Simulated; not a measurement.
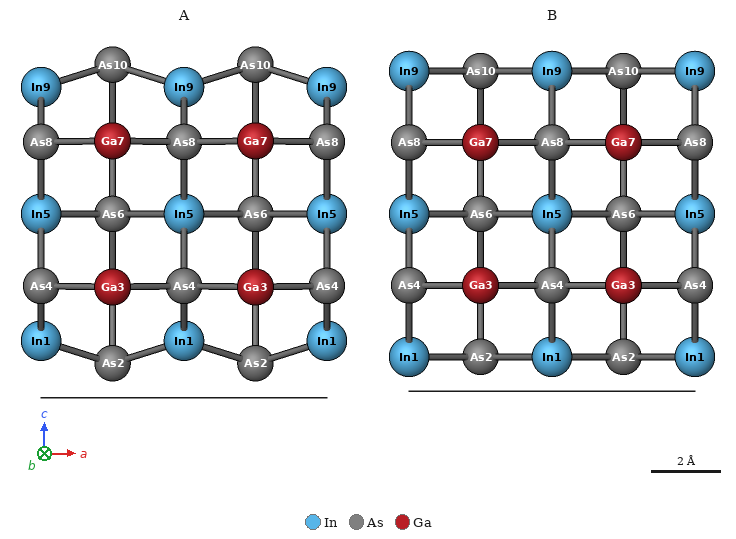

Two geometries of a slab of composition In3Ga2As5 (cut from the P-4m2 phase), drawn at one scale. One is the start of a relaxation, the other its converged end. Style: ball-and-stick. Shown: the 2 × 1 repeat of the cell, outlined in the plane, without the vacuum, along the b axis.

These are results of an electronic-structure code, DFT PBEsol, scalar-relativistic, plane waves, PAW, not measurements. (plane-wave cutoff 420 eV; k-point mesh 8 × 6 × 1; occupations gaussian; smearing width 0.1 eV; no spin polarisation; dipole correction; atoms relaxed in a fixed cell; force threshold 0.02 eV/Å; at most 60 steps)

Which one is relaxed?

Answer. Structure A is the relaxed one. Case: (1 0 0) slab, atoms relaxed. The slab is the (1 0 0) face of InGaAs2. The largest moves relative to the layer's centre, 0.56 Å, are those of In1 and In9. In9 goes at 33° to the normal (−c side). Largest moves by element: In 0.56 Å, As 0.22 Å, Ga 0.17 Å. The cell doesn't change. Among the contacts that change: In1–As2 2.613 → 2.582 Å, As8–In9 2.613 → 2.588 Å, As4–In5 2.613 → 2.636 Å, In5–As6 2.613 → 2.630 Å. Bond angles that change, for instance: In1–As2–Ga3 109.5° → 90.7°, In1–As4–In5 104.9° → 90.3°, As2–In1–As4 111.8° → 125.6°. Over 4 geometry steps the energy falls by 1.139 eV per cell of the calculation. Largest force component: 0.95 eV/Å at the start, 0.018 eV/Å at the end.

The PBEsol relaxation behind this (10 atoms in its input) took 2.4 min of wall time on one thread of AMD EPYC 9R45 (Zen 5), with a peak memory of 1.2 GiB. Command: `dft run input.yaml --threads 1 --pin off --max-ram 2560MiB --backend cpu --events-out ev --progress --plain --runs-dir out`. The host was shared, and the program was a development build.
